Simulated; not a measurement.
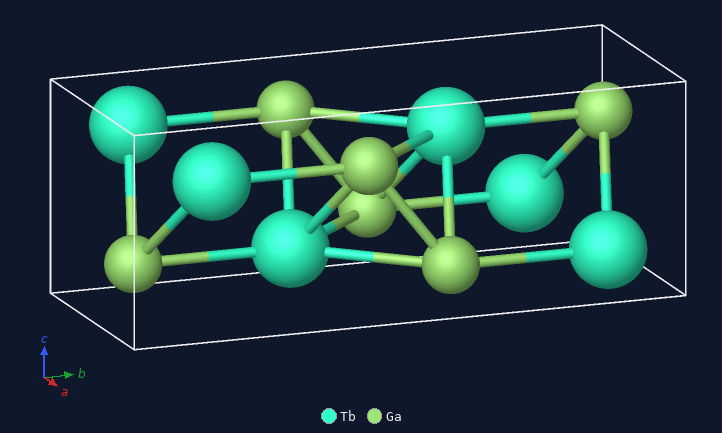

We look at a ball-and-stick model of the crystal slightly off an axis. Atoms at the boundary of the conventional unit cell (the box) are drawn once for each face, edge or corner they touch.

Lattice: a = 4.325 Å, b = 10.887 Å, c = 4.085 Å, α = 90.00°, β = 90.00°, γ = 90.00°.

> What ratio of elements does the structure have?

TbGa. The cell holds 4 Tb, 4 Ga, counting shared atoms by their share.

> To which lattice type does it belong?

Base-centred orthorhombic.

> Which space group does it belong to?

Cmcm (No. 63), with Tb on 4c and Ga on 4c.

> How do the bonded atoms link up through the crystal?

The bonds build a three-dimensional framework.

About the cell: it is a structure as deposited in the Crystallography Open Database, scaled to 99.6 % of the listed volume, and it is unrelaxed. The program was used for an electronic-structure calculation on it.

Cost: the run behind this (8 atoms in its input) needed 18 min of wall time on one thread (processor not recorded). The program was a development build.
